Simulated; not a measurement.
Cell and atoms:

```cif
data_structure
_symmetry_space_group_name_H-M 'P 1'
_symmetry_Int_Tables_number 1
_cell_length_a 2.9005
_cell_length_b 2.9005
_cell_length_c 2.8290
_cell_angle_alpha 90.000
_cell_angle_beta 90.000
_cell_angle_gamma 120.000
_cell_volume 20.61
loop_
_atom_site_label
_atom_site_type_symbol
_atom_site_fract_x
_atom_site_fract_y
_atom_site_fract_z
_atom_site_occupancy
W1 W 0.00000 0.00000 0.00000 1
C1 C 0.66667 0.33333 0.50000 1
```

Question: Describe what this structure looks like.

Answer: It has the composition WC. The lattice is primitive hexagonal and the space group P-6m2 (No. 187). It adopts the structure known as tungsten carbide (WC) type. The cell comprises 1 formula unit: 1 W, 1 C. Each W is bonded to eight W and six C (2.83 to 2.90 Å to W, 2.19 Å to C). Each C atom is coordinated by six W in a trigonal prismatic arrangement at 2.19 Å. The bonds build a three-dimensional framework.

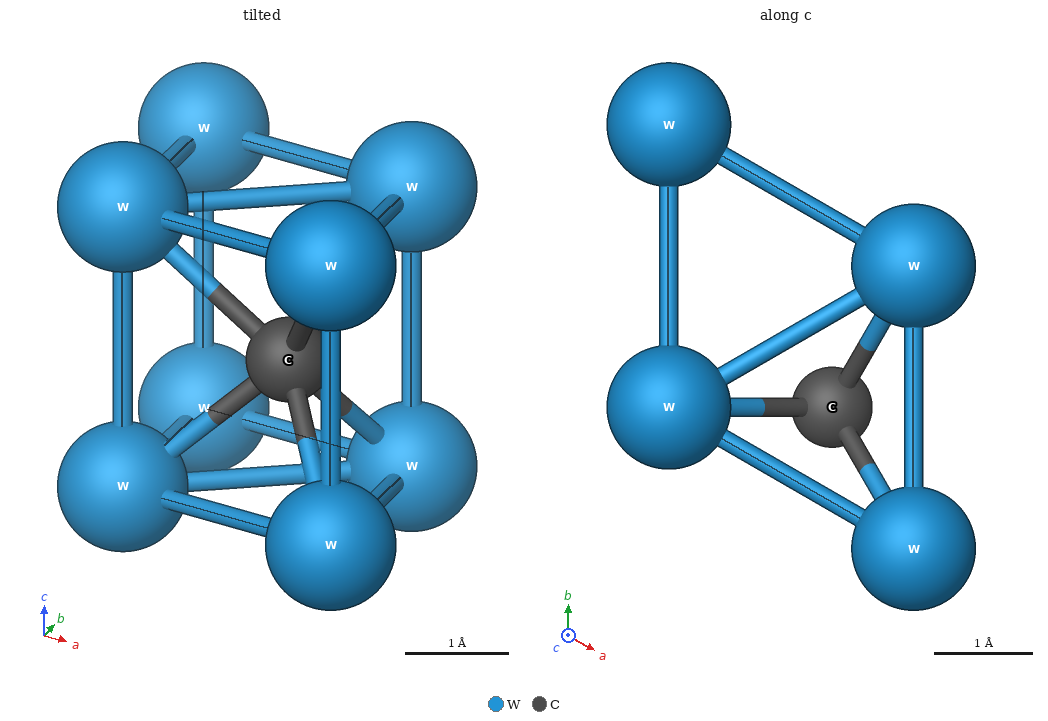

View slightly off an axis and along the c axis, drawn as a ball-and-stick model. The parallelepiped is the conventional unit cell.

The structure was taken from a measured structure from the Crystallography Open Database. Earlier steps of the study may have refined or changed the cell and positions. The program was used for an electronic-structure calculation on it.

At this level of theory the cell isn't at rest (stretched, at -7 GPa), so its distances can differ from those at equilibrium, the more so the softer the solid.

Time and hardware: the run behind this (2 atoms in its input) took 12 s of wall time on one thread (processor not recorded). The program was a development build.
